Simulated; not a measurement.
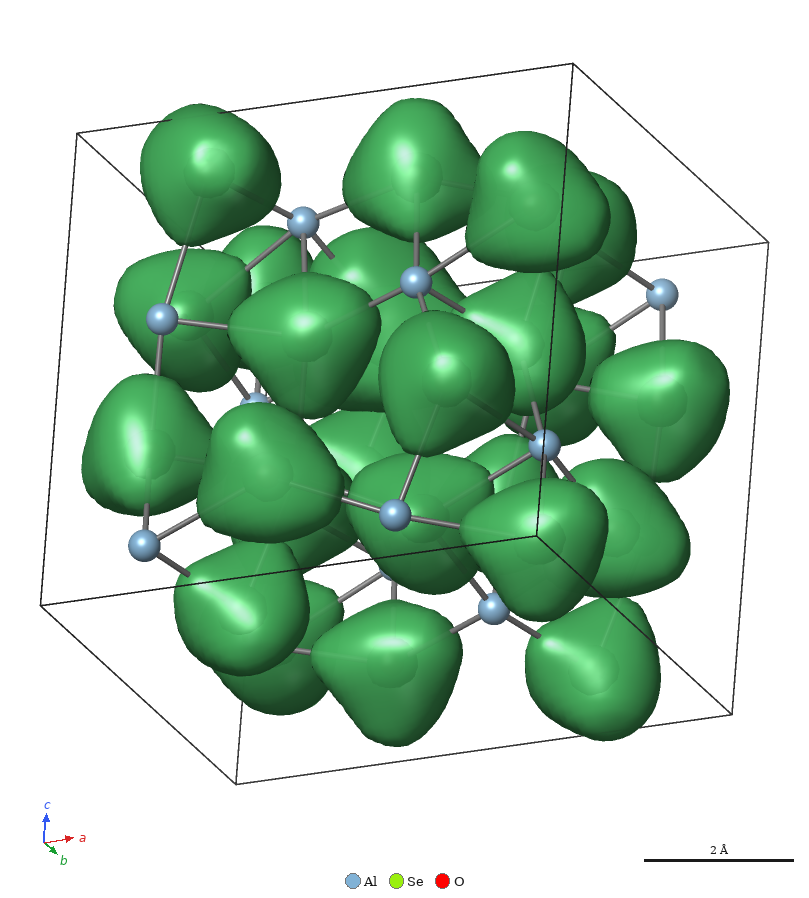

Figure. Al$_{16}$SeO$_{23}$ (cell with a defect). Isosurface of the ELF at 0.65 (green), seen at an oblique angle. Only the valence region is drawn (cores and ρ < 0.01 e/Å³ removed). Sticks mark near contacts.

The calculation used DFT PBEsol, scalar-relativistic, plane waves, PAW.

In a PAW calculation such maps are meaningful between the atoms, not at the nuclei.

```
CELL_PARAMETERS angstrom
-4.77386 -2.75619 4.33829
4.77386 -2.75619 4.33829
0.00000 5.51238 4.33829
ATOMIC_POSITIONS crystal
Al 0.13992 0.14673 0.16184
Al 0.64768 0.65009 0.14362
Al 0.65058 0.14967 0.64490
Al 0.13166 0.64666 0.64272
Al 0.34991 0.35232 0.35638
Al 0.85327 0.86008 0.33816
Al 0.85033 0.34942 0.85510
Al 0.35334 0.86834 0.85728
Al 0.69168 0.65632 0.62367
Al 0.13969 0.14887 0.64209
Al 0.14819 0.64738 0.14387
Al 0.64527 0.14906 0.15262
Al 0.85113 0.86031 0.85791
Al 0.34368 0.30832 0.87633
Al 0.35262 0.85181 0.35613
Al 0.85094 0.35473 0.34738
Se 0.42059 0.57941 0.75000
O 0.90209 0.09791 0.75000
O 0.90170 0.59907 0.24856
O 0.40093 0.09830 0.25144
O 0.40006 0.23424 0.59825
O 0.90982 0.76529 0.58502
O 0.89964 0.25021 0.09969
O 0.40249 0.75773 0.10360
O 0.60422 0.75735 0.39510
O 0.09268 0.25064 0.40311
O 0.09074 0.75500 0.90464
O 0.59918 0.23728 0.90777
O 0.76272 0.40082 0.59223
O 0.24500 0.90926 0.59536
O 0.24265 0.39578 0.10490
O 0.74936 0.90732 0.09689
O 0.24227 0.59751 0.39640
O 0.74979 0.10036 0.40031
O 0.76576 0.59994 0.90175
O 0.23471 0.09018 0.91498
O 0.59370 0.40630 0.25000
O 0.09615 0.90385 0.25000
O 0.08915 0.39528 0.74977
O 0.60472 0.91085 0.75023
```

Where are the electrons localised?

The ELF exceeds this value in 23 regions on O in which the atom's valence shell and bonds are merged and one region on Se in which the atom's valence shell and bonds are merged, counted in one cell of 40 atoms. Any copies at cell faces, edges or corners count once. Along the contacts the grid gives the following. Al–O (1.76 Å): the ELF peaks at about 0.85 in the valence shell of O, 0.7 Å from its nucleus, and is about 0.80 at the midpoint. Al–Se (2.13 Å): the ELF peaks at about 0.90 between the atoms.

Metal or insulator at this level of theory?

It is gapped, with a Kohn–Sham gap of 5.6 eV at the computed k-points (the band edges may lie off the mesh, which would make the gap smaller).

Time and hardware: the PBEsol relaxation behind this (40 atoms in its input) needed 28 s (wall time) on 8 threads of Arm Neoverse V1, with a peak memory of 1 GiB. The command was `dft run input.yaml --threads 8 --pin off --max-ram 16384MiB --backend cpu --events-out ev --progress --plain --runs-dir out`. The host was shared with other jobs. The program was a development build.
